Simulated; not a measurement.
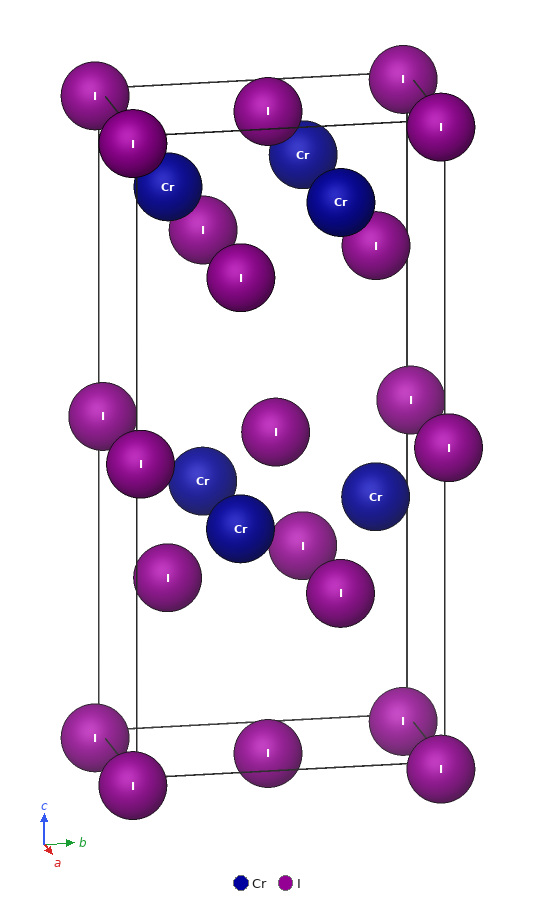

This spheres-only model is shown slightly off an axis. The frame is the conventional unit cell; atoms at its boundary are shown with their periodic copies.

Lattice: a = 4.179 Å, b = 7.008 Å, c = 14.814 Å, α = 90.00°, β = 90.00°, γ = 90.00°.

Formula?

Answer. CrI2. The cell holds 4 Cr, 8 I, counting shared atoms by their share.

What kind of lattice is this?

Answer. Base-centred orthorhombic.

Which space group does it belong to?

Answer. Cmc2_1 (No. 36), with Cr on 4a, I on 4a and I on 4a.

It goes back to a structure as deposited in the Crystallography Open Database. It is drawn as it came out of a relaxation with the program, DFT PBE, scalar-relativistic, plane waves, PAW.

Timing: the PBE cell relaxation behind this needed 7.4 min of wall time on 4 threads of Intel Xeon 6975P-C (Granite Rapids). Shared host; development build.
